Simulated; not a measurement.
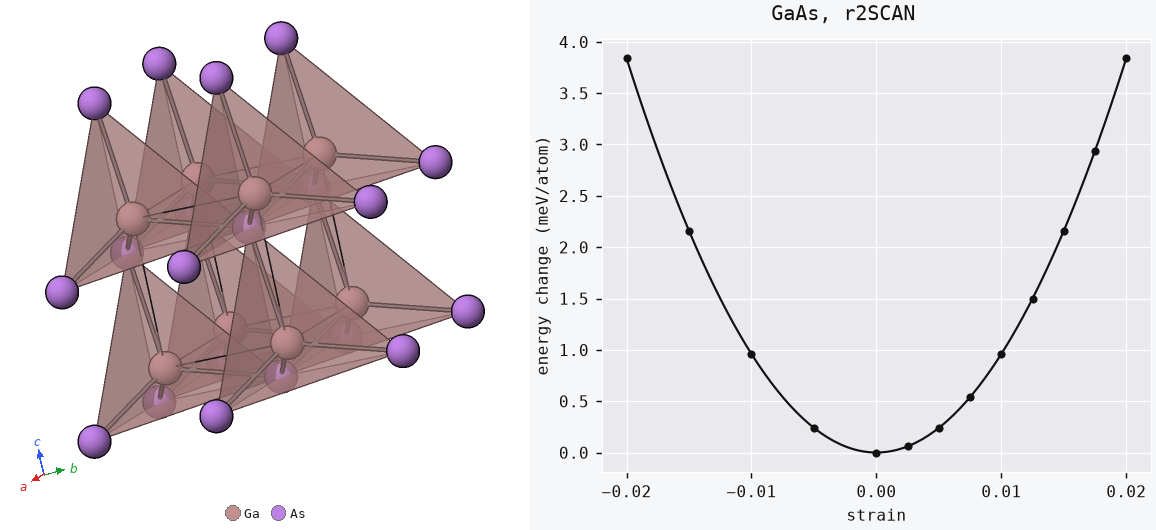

The picture above shows the energy change against strain for GaAs, space group F-43m (No. 216). The cell is drawn beside the plot.

The given structure:
```
CELL_PARAMETERS angstrom
0.00000 2.82685 2.82685
2.82685 0.00000 2.82685
2.82685 2.82685 0.00000
ATOMIC_POSITIONS crystal
Ga 0.00000 0.00000 0.00000
As 0.75000 0.75000 0.75000
```

Method: homogeneous strain of a crystal along one Voigt pattern with engineering shear, fractional coordinates fixed, by plane-wave density functional theory with PAW datasets, free energies less that of the undisturbed cell, pressure positive in compression; scalar-relativistic. Level: r2SCAN, no spin polarisation.

wave cutoff 500 eV; k mesh 8×8×8; occupations Gaussian; smearing width 0.05 eV; k shift (0, 0, 0) (mesh steps); start as given; strain pattern (1, -1, 0, 0, 0, 0) (xx yy zz yz xz xy with engineering shear).

The points at strain −0.015, −0.005, 0.01 and 0.02 follow from computed ones by symmetry.

From this curve and the settings, what does the calculation give for the tensile stress summed over the strain pattern, pressure and gap on the k mesh at the same points?

The tensile stress summed over the strain pattern rises from −2.704 GPa at strain −0.0200 to 2.704 GPa at 0.0200, and changes sign near 0.0000. The pressure goes from 0.510 GPa at strain −0.0200 to 0.510 GPa at 0.0200, not monotonically, with a low of 0.498 GPa at 0.0000. The gap on the k mesh stays open and runs from 0.893 eV at strain −0.0200 to 0.893 eV at 0.0200, with its largest value, 1.016 eV, at 0.0000.

| strain | tensile stress summed over the strain pattern (GPa) | pressure (GPa) | gap on the k mesh (eV) |
| --- | --- | --- | --- |
| −0.0200 | −2.704 | 0.510 | 0.893 |
| −0.0150 | −2.028 | 0.505 | 0.924 |
| −0.0100 | −1.352 | 0.501 | 0.955 |
| −0.0050 | −0.676 | 0.499 | 0.986 |
| 0.0000 | 0.000 | 0.498 | 1.016 |
| 0.0025 | 0.338 | 0.498 | 1.001 |
| 0.0050 | 0.676 | 0.499 | 0.986 |
| 0.0075 | 1.014 | 0.500 | 0.970 |
| 0.0100 | 1.352 | 0.501 | 0.955 |
| 0.0125 | 1.690 | 0.503 | 0.940 |
| 0.0150 | 2.028 | 0.505 | 0.924 |
| 0.0175 | 2.366 | 0.507 | 0.909 |
| 0.0200 | 2.704 | 0.510 | 0.893 |

Caveats: reference crystal is not relaxed.

Run times: 9 of the runs behind this (r2SCAN single point; inputs of 2 atoms) took 21 to 35 s of wall time each (median 28 s), on one thread of AMD EPYC (Zen 3) or Intel Xeon at 2.5 GHz (Skylake/Cascade Lake). Launch command: `dft run input.yaml --threads 1 --pin off --max-ram 2560MiB --backend cpu --events-out ev --progress --plain --runs-dir out`. The hosts were shared, and the program was a development build.
